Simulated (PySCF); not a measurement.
# Energy of Mo along an even scaling of the cell

System: Mo (Im-3m, 1 atom in the cell).
Method: Kohn-Sham DFT of a periodic cell in Gaussian orbitals, PBEsol, DZVP-MOLOPT-SR/GTH-PBE, no spin polarisation (PySCF 2.14.0).

The 5 runs differ only in the geometry, by an even scaling of the cell at fixed fractional positions. The structure derives from a Materials Project entry.

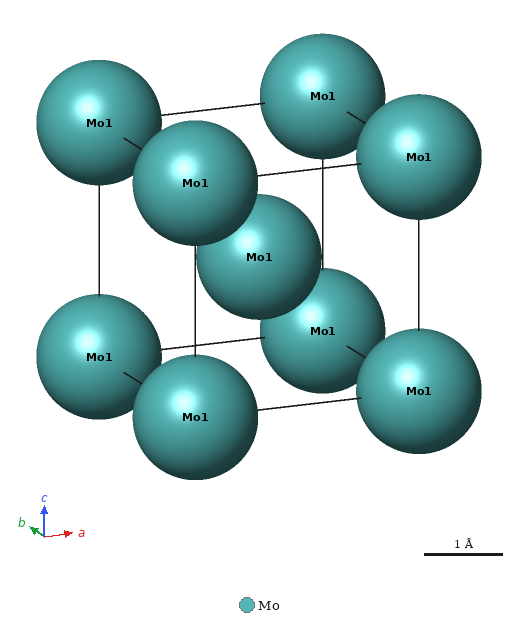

Figure 1. The structure of run 3 (spheres-only view of the cell 2 times as large as that of the calculation, set on its symmetry axes, seen slightly off an axis; atoms are numbered from 1 in the order of the input). An atom can appear more than once, as a periodic image.

## The input of run 3
```python
import json
import numpy as np
from pyscf.pbc import gto, scf, dft, df
from pyscf.pbc.tools import pyscf_ase
import spglib
from ase import Atoms
from ase.io import read

conv = read('Mo.cif')
a, x, z = spglib.find_primitive((conv.cell[:], conv.get_scaled_positions(), conv.numbers), symprec=1e-4)
atoms = Atoms(z, cell=a, scaled_positions=x, pbc=True)
cell = pyscf_ase.cell_from_ase(atoms)
cell.basis = 'DZVP-MOLOPT-SR-GTH-q14'
cell.pseudo = 'GTH-PBE-q14'
cell.ke_cutoff = 76  # hartree
cell.exp_to_discard = 0.02
cell.precision = 1e-08
cell.space_group_symmetry = True
cell.symmorphic = False
cell.max_memory = 5880  # MB
cell.verbose = 4
cell.build()

res = {}
kpts = cell.make_kpts([4, 4, 4], space_group_symmetry=True, time_reversal_symmetry=True)
cell.space_group_symmetry = False  # the mesh holds the operations; no search on the supercells of the integral code
mf = dft.KRKS(cell, kpts, xc='pbesol')
mf = mf.multigrid_numint()
mf = mf.smearing(sigma=0.00183747, method='fermi')  # hartree
mf.conv_tol = 1e-07
mf.max_cycle = 60

atoms.calc = pyscf_ase.PySCF(method=mf)
print('ASE energy = %.8f eV' % atoms.get_potential_energy())
mf = atoms.calc.method_scan
res.update(converged=bool(mf.converged), e_tot=mf.e_tot, nelec=cell.nelectron, nao=cell.nao, mesh=list(map(int, cell.mesh)), a=cell.lattice_vectors().tolist(), coords=cell.atom_coords().tolist(),
           mo_energy=[np.real(x).tolist() for x in mf.mo_energy], mo_occ=[np.real(x).tolist() for x in mf.mo_occ])
res.update(e_free=mf.e_free, e_zero=mf.e_zero)
res.update(kpts=kpts.kpts_scaled_ibz.tolist(), weights=kpts.weights_ibz.tolist())
res['parts'] = {k: float(np.real(v)) for k, v in mf.scf_summary.items() if np.isscalar(v)}
json.dump(res, open('results.json', 'w'))
if not mf.converged:
    raise SystemExit('SCF not converged')

print('levels (eV)')
for i, kp in enumerate(res['kpts'][:40]):
    print('k %7.4f %7.4f %7.4f  ' % tuple(kp), ' '.join('%.3f' % (x * 27.211386) for x in res['mo_energy'][i][:12]))

mf = mf.to_khf()  # unfold to the whole mesh
kpts = mf.kpts
# Mulliken populations
dm, s = np.asarray(mf.make_rdm1()), np.asarray(mf.get_ovlp())
sites = cell.aoslice_by_atom()[:, 2:]
tot = np.einsum('kij,kji->i', dm, s).real / len(kpts)
res['mulliken'] = [cell.atom_charge(i) - tot[a0:a1].sum() for i, (a0, a1) in enumerate(sites)]
print('Mulliken charges', np.round(res['mulliken'], 5))
res['done'] = True
json.dump(res, open('results.json', 'w'))
```

## File Mo.cif of run 3
```
data_Mo
_cell_length_a 3.14635812
_cell_length_b 3.14635812
_cell_length_c 3.14635812
_cell_angle_alpha 90.00000000
_cell_angle_beta 90.00000000
_cell_angle_gamma 90.00000000
_space_group_name_H-M_alt 'Im-3m'
_space_group_name_Hall '-I 4 2 3'
_space_group_IT_number 229
loop_
_space_group_symop_operation_xyz
'x,y,z'
'-x,-y,-z'
'-y,x,z'
'y,-x,-z'
'-x,-y,z'
'x,y,-z'
'y,-x,z'
'-y,x,-z'
'x,-y,-z'
'-x,y,z'
'-y,-x,-z'
'y,x,z'
'-x,y,-z'
'x,-y,z'
'y,x,-z'
'-y,-x,z'
'z,x,y'
'-z,-x,-y'
'z,-y,x'
'-z,y,-x'
'z,-x,-y'
'-z,x,y'
'z,y,-x'
'-z,-y,x'
'-z,x,-y'
'z,-x,y'
'-z,-y,-x'
'z,y,x'
'-z,-x,y'
'z,x,-y'
'-z,y,x'
'z,-y,-x'
'y,z,x'
'-y,-z,-x'
'x,z,-y'
'-x,-z,y'
'-y,z,-x'
'y,-z,x'
'-x,z,y'
'x,-z,-y'
'-y,-z,x'
'y,z,-x'
'-x,-z,-y'
'x,z,y'
'y,-z,-x'
'-y,z,x'
'x,-z,y'
'-x,z,-y'
'x+1/2,y+1/2,z+1/2'
'-x+1/2,-y+1/2,-z+1/2'
'-y+1/2,x+1/2,z+1/2'
'y+1/2,-x+1/2,-z+1/2'
'-x+1/2,-y+1/2,z+1/2'
'x+1/2,y+1/2,-z+1/2'
'y+1/2,-x+1/2,z+1/2'
'-y+1/2,x+1/2,-z+1/2'
'x+1/2,-y+1/2,-z+1/2'
'-x+1/2,y+1/2,z+1/2'
'-y+1/2,-x+1/2,-z+1/2'
'y+1/2,x+1/2,z+1/2'
'-x+1/2,y+1/2,-z+1/2'
'x+1/2,-y+1/2,z+1/2'
'y+1/2,x+1/2,-z+1/2'
'-y+1/2,-x+1/2,z+1/2'
'z+1/2,x+1/2,y+1/2'
'-z+1/2,-x+1/2,-y+1/2'
'z+1/2,-y+1/2,x+1/2'
'-z+1/2,y+1/2,-x+1/2'
'z+1/2,-x+1/2,-y+1/2'
'-z+1/2,x+1/2,y+1/2'
'z+1/2,y+1/2,-x+1/2'
'-z+1/2,-y+1/2,x+1/2'
'-z+1/2,x+1/2,-y+1/2'
'z+1/2,-x+1/2,y+1/2'
'-z+1/2,-y+1/2,-x+1/2'
'z+1/2,y+1/2,x+1/2'
'-z+1/2,-x+1/2,y+1/2'
'z+1/2,x+1/2,-y+1/2'
'-z+1/2,y+1/2,x+1/2'
'z+1/2,-y+1/2,-x+1/2'
'y+1/2,z+1/2,x+1/2'
'-y+1/2,-z+1/2,-x+1/2'
'x+1/2,z+1/2,-y+1/2'
'-x+1/2,-z+1/2,y+1/2'
'-y+1/2,z+1/2,-x+1/2'
'y+1/2,-z+1/2,x+1/2'
'-x+1/2,z+1/2,y+1/2'
'x+1/2,-z+1/2,-y+1/2'
'-y+1/2,-z+1/2,x+1/2'
'y+1/2,z+1/2,-x+1/2'
'-x+1/2,-z+1/2,-y+1/2'
'x+1/2,z+1/2,y+1/2'
'y+1/2,-z+1/2,-x+1/2'
'-y+1/2,z+1/2,x+1/2'
'x+1/2,-z+1/2,y+1/2'
'-x+1/2,z+1/2,-y+1/2'
loop_
_atom_site_label
_atom_site_type_symbol
_atom_site_symmetry_multiplicity
_atom_site_Wyckoff_symbol
_atom_site_fract_x
_atom_site_fract_y
_atom_site_fract_z
_atom_site_occupancy
Mo1 Mo 2 a 0.0000000000 0.0000000000 0.0000000000 1
```

Command:
```bash
OMP_NUM_THREADS=4 python -u run.py > log
```

Lattice vectors (Å) and fractional positions of run 3:
```
  -1.573179    1.573179    1.573179
   1.573179   -1.573179    1.573179
   1.573179    1.573179   -1.573179
Mo  0.000000  0.000000  0.000000
```

Run 4 has the same physical settings and fractional positions; its lattice vectors (Å) are:
```
  -1.583809    1.583809    1.583809
   1.583809   -1.583809    1.583809
   1.583809    1.583809   -1.583809
```

## Results, with one run withheld

```csv
run,volume per atom (Å³),"free energy per atom, from the lowest run given (meV)"
1,14.938,12.36
2,15.256,0.00
3,15.574,0.79
4,15.892,?
5,16.209,34.80
```

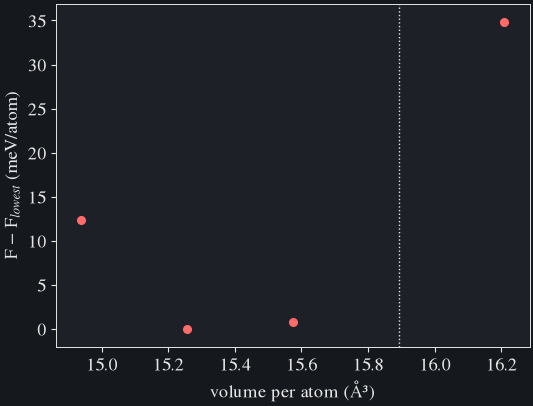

Figure 2. Free energy per atom of the runs given; the dotted line marks run 4.

What should run 4 give?

A quadratic polynomial in V^(−2/3) (the Birch–Murnaghan form), fitted to the 4 runs given, misses them by at most 0.15 meV per atom. With x = V^(−2/3) − 0.16098 Å⁻², it reads F = −0.70077 − 1407.1 x + 1.2219e+06 x² (meV per atom). At run 4 it gives 12.63 meV per atom, and the run itself gives 12.78. The fit has its minimum at 15.400 Å³ per atom, where V d²F/dV² gives 295 GPa: the bulk modulus at this level, since symmetry fixes the shape and the positions.

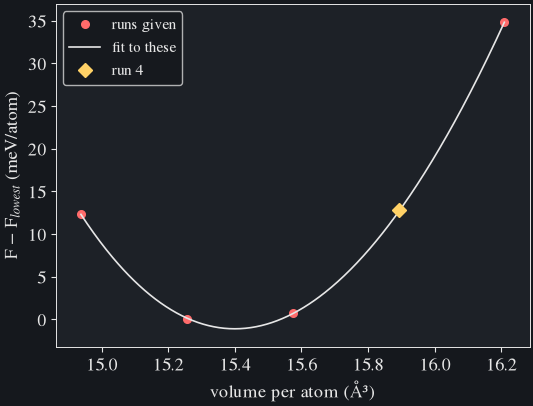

Figure 3. The fit and the withheld run.

## Output, shortened to warnings, some set-up lines, iterations and results (run 4)
```
k-points in IBZ                         weights
k-points in IBZ                         weights
k-points in IBZ                         weights
[...]
cycle= 1 E= -67.9812645681104  delta_E= -0.237  |g|= 4.87  |ddm|= 30.2
cycle= 2 E= -68.0276860788348  delta_E= -0.0464  |g|= 3.78  |ddm|= 33.2
cycle= 3 E= -68.155065294858  delta_E= -0.127  |g|= 0.0784  |ddm|= 14.9
cycle= 4 E= -68.1551088755017  delta_E= -4.36e-05  |g|= 0.00377  |ddm|= 0.295
cycle= 5 E= -68.1551090131714  delta_E= -1.38e-07  |g|= 5.01e-05  |ddm|= 0.0141
cycle= 6 E= -68.1551090132163  delta_E= -4.5e-11  |g|= 2.35e-07  |ddm|= 0.000187
    sigma = 0.00183747  Optimized mu = 0.768274140976  entropy = 0.000807764063712
nelec by numeric integration = 13.999999999999991
    Total E(T) = -68.1551090132163  Free energy = -68.1551104974586  E0 = -68.1551097553375
Extra cycle  E= -68.1551090132163  delta_E=    0  |g|= 1.68e-07  |ddm|= 1.79e-06
converged SCF energy = -68.1551090132163
ASE energy = -1854.59498059 eV
levels (eV)
k  0.0000  0.0000  0.0000   -41.597 -13.786 -13.786 -13.786 13.761 19.718 19.718 19.718 22.708 22.708 38.871 38.871
k  0.0000 -0.0000  0.2500   -41.478 -14.481 -14.005 -13.791 15.728 18.593 19.476 22.110 22.179 22.857 38.106 38.152
k  0.0000 -0.0000  0.5000   -41.357 -15.132 -14.216 -13.797 15.745 17.696 22.580 22.725 23.334 25.774 32.531 35.257
k -0.0000  0.0000  0.7500   -41.478 -14.481 -14.005 -13.791 15.728 18.593 19.476 22.110 22.179 22.857 38.106 38.152
k  0.0000  0.2500 -0.0000   -41.478 -14.481 -14.005 -13.791 15.728 18.593 19.476 22.110 22.179 22.857 38.106 38.152
k  0.0000  0.2500  0.2500   -41.357 -14.888 -14.356 -13.928 17.077 18.090 19.290 22.355 23.494 27.225 33.593 35.144
k -0.0000  0.2500  0.5000   -41.357 -14.888 -14.356 -13.928 17.077 18.090 19.290 22.355 23.494 27.225 33.593 35.144
k -0.0000  0.2500  0.7500   -41.478 -14.481 -14.005 -13.791 15.728 18.593 19.476 22.110 22.179 22.857 38.106 38.152
k  0.0000  0.5000 -0.0000   -41.357 -15.132 -14.216 -13.797 15.745 17.696 22.580 22.725 23.334 25.774 32.531 35.257
k -0.0000  0.5000  0.2500   -41.357 -14.888 -14.356 -13.928 17.077 18.090 19.290 22.355 23.494 27.225 33.593 35.144
k  0.0000  0.5000  0.5000   -41.357 -15.132 -14.216 -13.797 15.745 17.696 22.580 22.725 23.334 25.774 32.531 35.257
k  0.0000  0.5000  0.7500   -41.357 -14.888 -14.356 -13.928 17.077 18.090 19.290 22.355 23.494 27.225 33.593 35.144
k -0.0000  0.7500  0.0000   -41.478 -14.481 -14.005 -13.791 15.728 18.593 19.476 22.110 22.179 22.857 38.106 38.152
k  0.0000  0.7500  0.2500   -41.478 -14.481 -14.005 -13.791 15.728 18.593 19.476 22.110 22.179 22.857 38.106 38.152
k  0.0000  0.7500  0.5000   -41.357 -14.888 -14.356 -13.928 17.077 18.090 19.290 22.355 23.494 27.225 33.593 35.144
k -0.0000  0.7500  0.7500   -41.357 -14.888 -14.356 -13.928 17.077 18.090 19.290 22.355 23.494 27.225 33.593 35.144
k  0.2500 -0.0000  0.0000   -41.478 -14.481 -14.005 -13.791 15.728 18.593 19.476 22.110 22.179 22.857 38.106 38.152
k  0.2500  0.0000  0.2500   -41.357 -14.888 -14.356 -13.928 17.077 18.090 19.290 22.355 23.494 27.225 33.593 35.144
k  0.2500  0.0000  0.5000   -41.357 -14.888 -14.356 -13.928 17.077 18.090 19.290 22.355 23.494 27.225 33.593 35.144
k  0.2500 -0.0000  0.7500   -41.478 -14.481 -14.005 -13.791 15.728 18.593 19.476 22.110 22.179 22.857 38.106 38.152
[...]
```

Notes: Points of doubt noted for this run: coarse mesh. The k-point mesh is coarse for a cell of this size, so the results may not be converged.

Cost: 5 timed runs behind this needed 50 to 69 s of wall time each (median 63 s), on 4 threads of Intel Xeon at 2.5 GHz (Skylake/Cascade Lake). The hosts were shared with other jobs, which can slow a run.
